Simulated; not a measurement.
# Ca3GeN: what the fields show

```yaml
crystal:
  lattice:
    - [4.81724, 0.00000, 0.00000]
    - [0.00000, 4.81724, 0.00000]
    - [0.00000, 0.00000, 4.69630]
  atoms:
    - { symbol: Ca, position: [0.00000, 0.50000, 0.50000] }
    - { symbol: Ca, position: [0.50000, 0.00000, 0.50000] }
    - { symbol: Ca, position: [0.50000, 0.50000, 0.00000] }
    - { symbol: Ge, position: [0.00000, 0.00000, 0.00000] }
    - { symbol: N, position: [0.50000, 0.50000, 0.50000] }
```

Space group P4/mmm; changed on purpose from its base cell (uniaxial strain along c, a, b and atoms relaxed: -2.0 %); computed without spin polarisation.

The calculation used an electronic-structure code, DFT r2SCAN, scalar-relativistic, plane waves, PAW.

The density is the valence pseudo-density of a PAW calculation; it isn't the true density close to the nuclei.

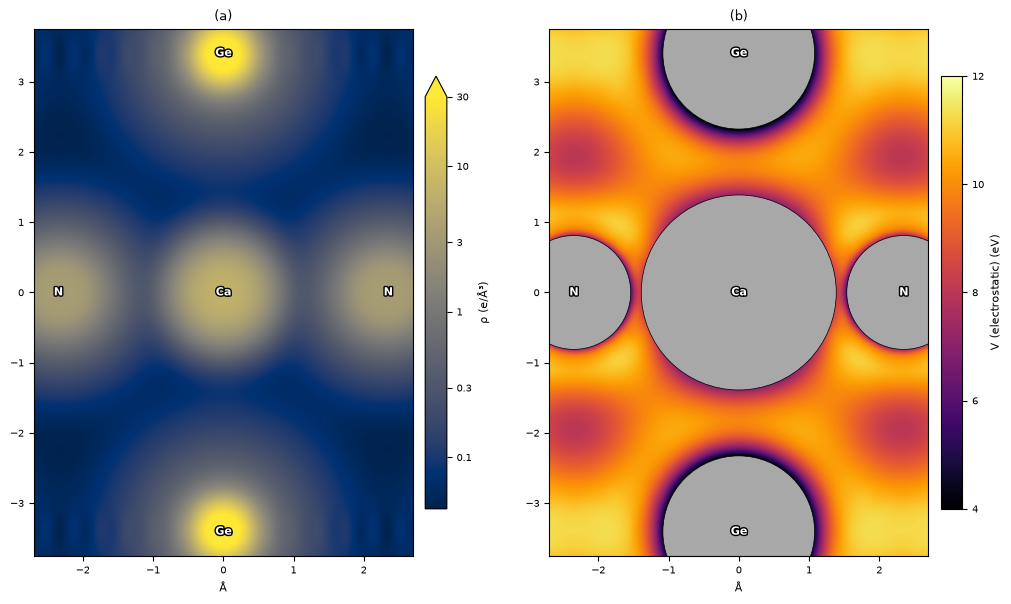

Figure 1. (a) valence electron density; (b) electrostatic potential (local pseudopotential plus Hartree) felt by an electron on the (11̄0) plane of the conventional cell. Grey discs cover the atomic cores in the potential map.

Read the bonding off the picture.

Atoms in the plane: Ca, Ge and N.
Ca–N (2.35 Å): the density is about 0.33 e/Å³ at the midpoint.
Ca–Ge (3.41 Å): ρ is about 0.11 e/Å³ halfway, with its minimum of 0.09 e/Å³ about 1.4 Å from Ca.
Between the atoms the lowest density in this plane is 0.04 e/Å³.
Outside the cores the potential energy rises away from the atoms and is highest about 1.9 Å from the nearest atoms; its zero is arbitrary.

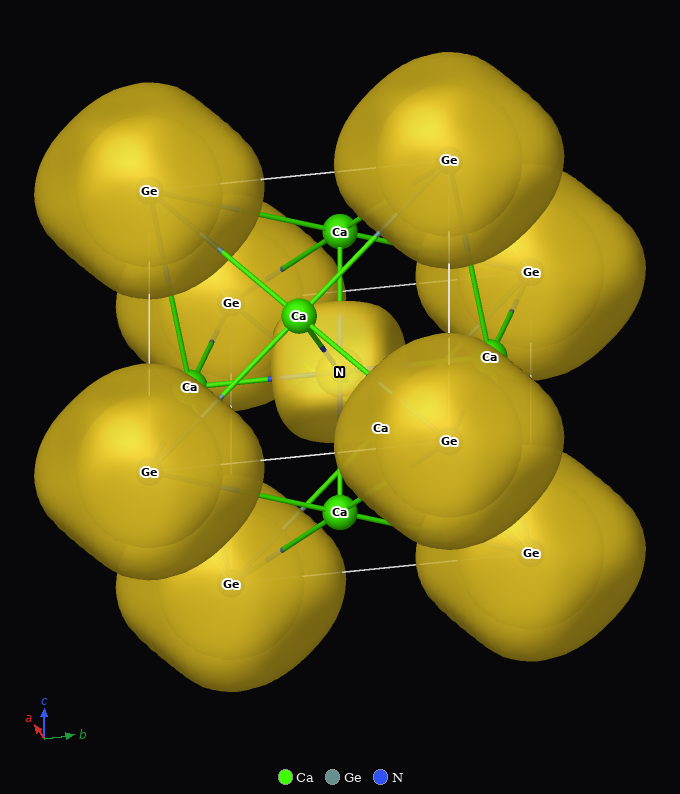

Figure 2. Isosurface of the electron localisation function at 0.6 (yellow), seen at an oblique angle. Only the valence region is drawn (cores and ρ < 0.01 e/Å³ removed). Sticks mark near contacts.

Where are the electrons localised?

At this value the surface marks out one region wrapped around Ge (its valence shell) and one region wrapped around N (its valence shell), counted in one cell of 5 atoms. Regions shared between cells count once.


Ca–N (2.35 Å): the ELF peaks at about 0.80 in the valence shell of N, 0.6 Å from its nucleus, and is about 0.10 at the midpoint (no shared electron pair shows on this line). Ca–Ge (3.36 Å): the ELF peaks at about 0.70 in the valence shell of Ge, 1.3 Å from its nucleus, and drops to about 0.05 between the two atoms.

Does the calculation make it a metal, or give it a gap?

It has no gap at the Fermi level at this level of theory.

Time and hardware: the r2SCAN cell relaxation behind this (5 atoms in its input) needed 3.1 min of wall time on one thread of Arm Neoverse N1, with a peak memory of 0.71 GiB. The command was `dft run input.yaml --threads 1 --pin off --max-ram 2560MiB --backend cpu --events-out ev --progress --plain --runs-dir out`. The host was shared with other jobs. The program was a development build.
